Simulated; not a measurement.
# Ir: single-point calculation

- system: Ir (1 atom in the cell)
- method: DFT PBEsol, scalar-relativistic, plane waves, PAW, no spin polarisation

The structure derives from an entry of the Crystallography Open Database. It belongs to a series of runs on one base structure; here: volume × 1.02, shape and atoms relaxed. Figures and captions count atoms from 1; the log counts them from 0 in places.

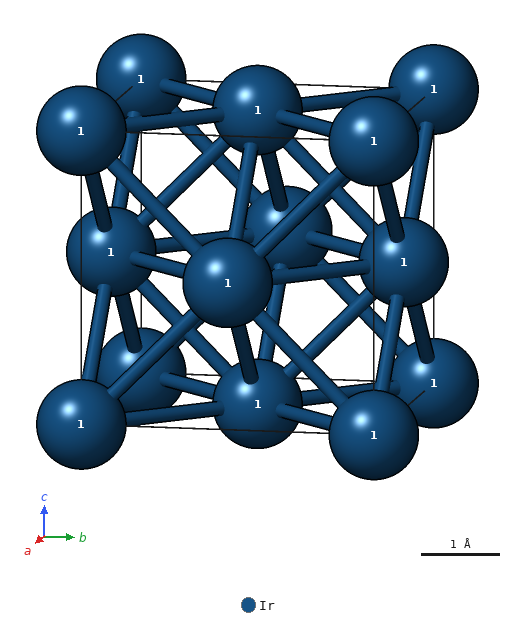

The structure (ball-and-stick view of the cell 4 times as large as that of the calculation, set on its symmetry axes, seen slightly off an axis; atoms are numbered from 1 in the order of the input). Near neighbours in the crystal (not all of them lie inside the picture): Ir has 12 Ir at 2.73 Å.

Summary:

| quantity | value |
| --- | --- |
| outcome | converged |
| space group (tolerance 0.01 Å) | Fm-3m (225) |
| electrons treated | 17 |
| free energy | −11799.0626 eV |
| Fermi energy | 25.158 eV |
| gap on the k-point mesh | none (metallic) |
| pressure | −7.22 GPa |
| largest force (length of the vector) | under 0.001 eV/Å |
| hardware | 1 thread of Intel Xeon (Granite Rapids), 32 GiB of memory available, shared host |
| wall time | 1.4 s |
| peak memory | 0.35 GiB |

Results are sensitive to the k-point mesh. Spin–orbit coupling is left out, which matters for Ir. The cell is under a tension of 7.2 GPa at this level, so it is not at its volume of zero pressure.

Input file:
```yaml
crystal:
  lattice:
    - [0.0, 1.9288221311, 1.9288221311]
    - [1.9288221311, 0.0, 1.9288221311]
    - [1.9288221311, 1.9288221311, 0.0]
  atoms:
    - { symbol: Ir, position: [0.0, 0.0, 0.0] }
basis:
  ecutwfc: 420
kpoints:
  mp_grid: { grid: [20, 20, 20] }
hamiltonian:
  xc: pbesol
scf:
  occupations: { method: fermi_dirac, width: 0.15 }
output:
  forces: true
  stress: true
  eigenvalues: true
```

Run as:
```bash
dft run input.yaml --threads 1 --pin off --max-ram 3072MiB --backend cpu --events-out ev --progress --plain --runs-dir out
```

What the program printed:
```
Engine: dft, x86_64-unknown-linux-gnu
Pseudopotentials: kind: paw
Pseudopotential: Ir, paw, valence charge 17, recommended cutoff 420 eV (normal), Ir.paw
Functional definition: PBEsol
  exchange = pbesol_x
  correlation = pbesol_c
Crystal: 1 atoms, lattice volume = 14.352 Å³
Basis set: ecut = 420 eV, 283 PW (Γ), exchange–correlation on 40×40×40 points (8 copies of the dense FFT grid, shifted against one another)
Bands: 13, of which v1, the nominal top of the filled ones, is band 9 counted from 1 (8 counted from 0)
Symmetry: 48 space group operations
Space group: Fm-3m (ITA 225), of the structure as read, at distance tolerance 2.4e-5 Å
k-points: 256 of 8000
Non-local potential: Ir, projectors of the file, l = 0: 3, l = 1: 2, l = 2: 2, l = 3: 1
PAW form: soft (Blöchl's): semilocal exchange-correlation on the pseudo side does not see the compensation charge
PAW frozen core: Ir, regenerated for the run's functional, and the local potential with it (the file was generated under x = pbe(κ = 0.804, μ = 0.2195149727645171), c = pbe(β = 0.06672455060314922))
PAW one-centre angular grid: Ir, 590 points (default); XC on 64 Gauss nodes
Initial density: superposition of atomic densities (neutral atoms: chi_scale 0, normalization atom), corrected by the library's trained network
Initial wavefunctions: pseudopotential atomic-orbital guess
Functional: x = pbesol(κ = 0.804, μ = 0.12345679012345678), c = pbesol(β = 0.046)
SCF iter   1: F=—  HF=-11799.062753 eV  |F-HF|=—  |Δ(HF+E_count)|=         —  Δρ=5.71e-3  dr2=2.08e-3  ethr=1.77e-3  ⟨swp⟩=5.0  Hψ=16092  notcnv=0
preconditioner: auto → none  [metal: Δε(μ)=0.007 eV  Ē_g=14.044 eV  σ=0.150 eV  W_gap=0.01  n_scr=0 (ndim 8)  ℏωp=29.4 eV  f_vac=0.000  D(μ)=0.90/eV (n_scr^D=14)]
SCF iter   2: F=—  HF=-11799.062407 eV  |F-HF|=—  |Δ(HF+E_count)|=   3.46e-4  Δρ=2.37e-3  dr2=1.26e-4  ethr=1.22e-5  ⟨swp⟩=2.4  Hψ=6767  notcnv=0
SCF iter   3: F=—  HF=-11799.062527 eV  |F-HF|=—  |Δ(HF+E_count)|=   1.19e-4  Δρ=1.09e-3  dr2=2.56e-5  ethr=7.42e-7  ⟨swp⟩=1.2  Hψ=3594  notcnv=0
SCF iter   4: F=—  HF=-11799.062561 eV  |F-HF|=—  |Δ(HF+E_count)|=   3.40e-5  Δρ=4.78e-5  dr2=1.20e-7  ethr=1.50e-7  ⟨swp⟩=2.1  Hψ=4530  notcnv=0
iter 5 did not close the SCF: its close was put off for the readings that it lacked (scf_convergence_deferred on its scf_iter line)
SCF iter   5: F=-11799.062561 eV  HF=-11799.062561 eV  |F-HF|=6.55e-9  |Δ(HF+E_count)|=   2.41e-8  Δρ=8.92e-6  dr2=9.27e-9  ethr=7.05e-10  ⟨swp⟩=2.3  Hψ=4872  notcnv=0
SCF iter   6: F=-11799.062561 eV  HF=-11799.062561 eV  |F-HF|=1.95e-10  |Δ(HF+E_count)|=   3.17e-9  Δρ=1.52e-6  dr2=2.74e-10  ethr=5.45e-11  ⟨swp⟩=1.8  Hψ=10092  notcnv=0
SCF 1 converged in 6 iterations: F = -11799.062561 eV  dr2 = 2.74e-10
  greatest PAW one-centre occupation: 1.000 electrons in one spin orbital (limit 2), on the Ir atom at site 0 (counted from 0), in its partial waves of l = 0
SCF converged after 6 iterations
Free energy (F): -11799.062561 eV
Harris-Foulkes:  -11799.062561 eV  (|F-HF|=1.95e-10)
Internal energy: -11798.993003 eV  (E = F + TS)
E sigma→0 (E₀):  -11799.027782 eV
Entropy (-TS):   -0.069558 eV (-69.558 meV/atom)
Fermi energy:    25.158226 eV
--- Per-component energies (eV) ---
  E_band       = -92.172060
  E_kinetic    = 622.526729
  E_local      = -1082.595705  (includes V_loc(G=0)·N_el)
  E_nonlocal   = 75.759180
  E_hartree    = 412.970669
  E_xc         = -266.284528
  E_vxc        = -299.411623  (∫ρ·V_xc dr)
  E_paw        = -9088.636791  (= ΣΔE_a)
  E_vpaw       = -234.392634  (= ΣTr[D̂ρ^β])
  E_aug_tail   = 0.000051  (compensation charges beyond the density's cutoff)
  E_ewald      = -2472.997892
  E_core_change = 0.265285  (= ΣΔE_core)
  E_smearing   = -0.069558  (= −TS)
  E_closure    = 0.000000  (closes the sum)
  Σ components = -11799.062561   (vs F -11799.062561, Δ=0.00e0)
--- Forces (eV/Å), atoms counted from 1 ---
  atom   1  Ir    -0.00000000     0.00000000    -0.00000000
  max |Σ_I F_I| component: 5.55e-32 eV/Å
--- Stress (GPa, compression-positive) ---
       -7.215403      -0.000000       0.000000
        0.000000      -7.215403      -0.000000
        0.000000      -0.000000      -7.215403
  P = ⅓ Tr σ = -7.2154 GPa (-72.154 kbar)
--- Band table (eV; the first three rows and the last of 256) ---
  k-point 0: bands = ["-67.6613", "-24.1238", "-24.1238", "-24.1238", "14.1619", "21.3736", "21.3736", "21.3736", "24.0294", "24.0294", "38.8021", "44.2204", "44.2204"]
  k-point 1: bands = ["-67.6598", "-24.1430", "-24.1265", "-24.1265", "14.2725", "21.3137", "21.4215", "21.4215", "23.9975", "23.9975", "38.9938", "43.6820", "44.4037"]
  k-point 2: bands = ["-67.6554", "-24.1983", "-24.1341", "-24.1341", "14.5955", "21.1552", "21.5508", "21.5508", "23.9226", "23.9226", "39.5309", "42.5280", "44.9415"]
  k-point 255: bands = ["-67.5793", "-24.6216", "-24.6216", "-24.4106", "19.0381", "20.3916", "20.3916", "23.4188", "26.6533", "33.1631", "34.0890", "34.0890", "38.3110"]
```
